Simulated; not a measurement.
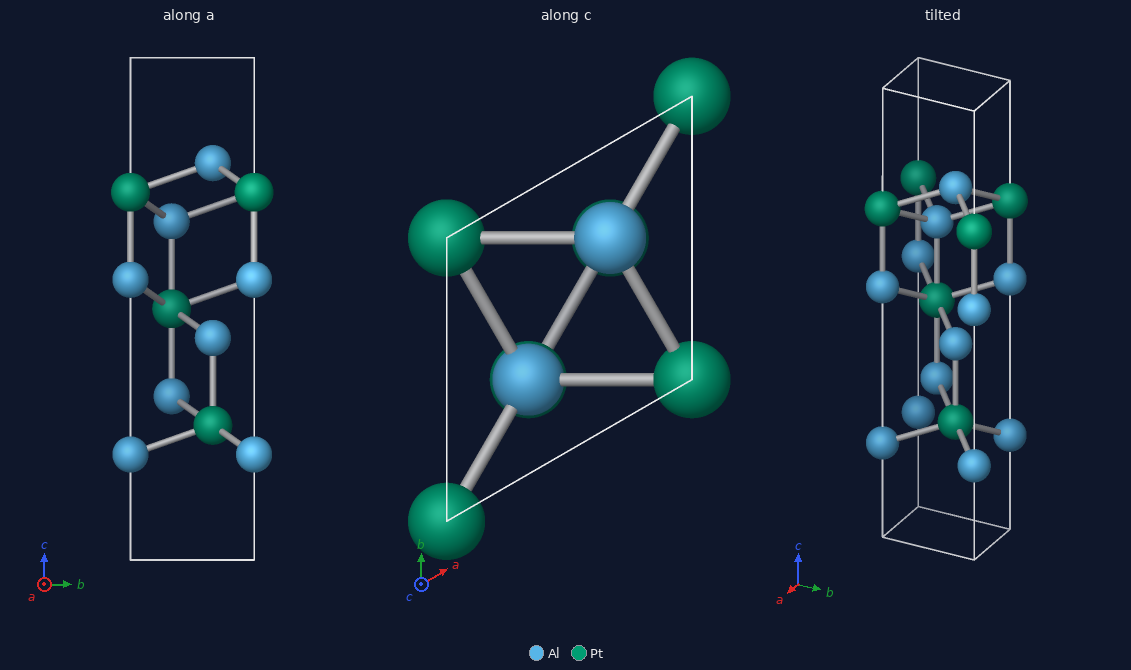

We look at a ball-and-stick model of the crystal along the a axis, along the c axis and slightly off an axis. One simulation cell is framed, with atoms on its boundary repeated.

Give a description of the structure.

Formula: Al$_{2}$Pt. Content of the cell: 6 Al, 3 Pt (Z = 3). Al takes three kinds of site: two a cell with four Pt in a tetrahedral arrangement; two a cell with three Pt in a trigonal pyramidal arrangement; two a cell with four Pt in a tetrahedral arrangement. Pt takes two kinds of site: two a cell with seven Al; one a cell with eight Al in a cubic arrangement. The contacts within bonding distance build Al2Pt layers parallel to (001).

Its origin is a structure as deposited in the Crystallography Open Database. The crystal was then opened or pressed together across a cut. It went into a calculation with the program.

Timing: the PBE single point behind this (9 atoms in its input) took 28 s of wall time on 2 threads of Arm Neoverse V1, with a peak memory of 0.89 GiB. The host was shared, so the time is rough. The program was a development build.
